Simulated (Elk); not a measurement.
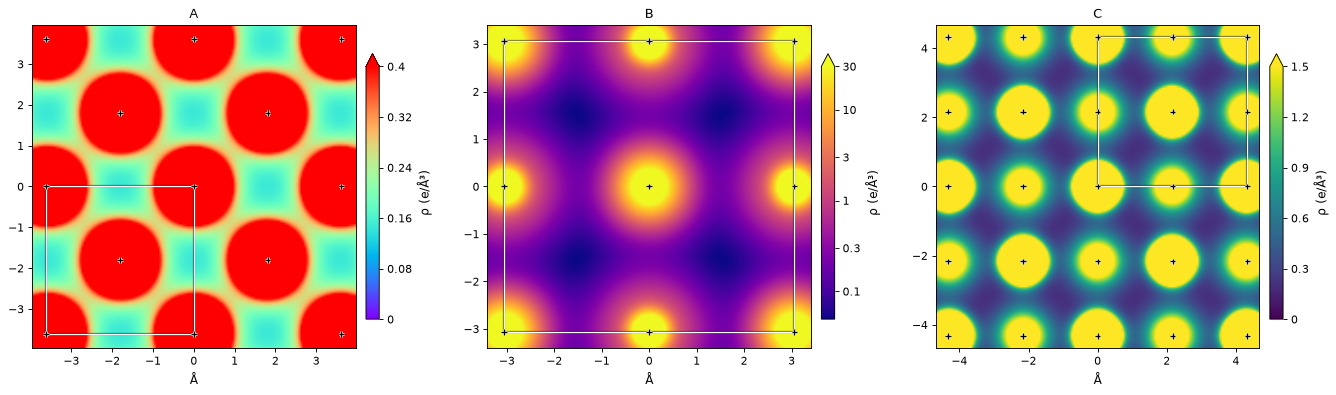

The total electron density of 3 systems, each on a plane through atoms (crosses mark nuclei in the plane).

Theory: Elk 11.2.3 (patched build), Kohn-Sham DFT of a periodic cell, PBEsol, APW+lo converged.

System 1: TiC, the (001) plane of the conventional cell. Space group Fm-3m; a structure from a database of computed crystals, not necessarily the ambient phase.

```
Ti C
1.0
     4.33144    0.00000    0.00000
     0.00000    4.33144    0.00000
     0.00000    0.00000    4.33144
Ti C
4 4
Cartesian
  0.0000 0.0000 0.0000
  2.1657 2.1657 0.0000
  2.1657 0.0000 2.1657
  0.0000 2.1657 2.1657
  2.1657 0.0000 0.0000
  0.0000 2.1657 0.0000
  0.0000 0.0000 2.1657
  2.1657 2.1657 2.1657
```

System 2: PbSe, the (100) plane of the conventional cell. Space group Fm-3m.

```yaml
crystal:
  lattice:
    - [6.12130, 0.00000, 0.00000]
    - [0.00000, 6.12130, 0.00000]
    - [0.00000, 0.00000, 6.12130]
  atoms:
    - { symbol: Pb, position: [0.00000, 0.00000, 0.00000] }
    - { symbol: Pb, position: [0.50000, 0.50000, 0.00000] }
    - { symbol: Pb, position: [0.50000, 0.00000, 0.50000] }
    - { symbol: Pb, position: [0.00000, 0.50000, 0.50000] }
    - { symbol: Se, position: [0.50000, 0.00000, 0.00000] }
    - { symbol: Se, position: [0.00000, 0.50000, 0.00000] }
    - { symbol: Se, position: [0.00000, 0.00000, 0.50000] }
    - { symbol: Se, position: [0.50000, 0.50000, 0.50000] }
```

System 3: Cu, the (010) plane of the conventional cell. Space group Fm-3m.

Question: Match each panel to its system.

Answer: Panel A is system 3, Cu: the plane holds Cu. Cu–Cu (2.56 Å): the density is about 0.27 e/Å³ at the midpoint. Panel B is system 2, PbSe: the plane holds Pb and Se. Pb–Se (3.06 Å): ρ at the midpoint is about 0.21 e/Å³. Panel C is system 1, TiC: the plane holds Ti and C. Ti–C (2.17 Å): the density is about 0.51 e/Å³ at the midpoint.

Timing: 3 timed runs behind this (PBEsol single point) needed 13 to 41 s of wall time each, on 4 threads of various AMD EPYC, Arm Neoverse and Intel Xeon processors. Launch command: `OMP_NUM_THREADS=4 elk`. The hosts were shared with other jobs.
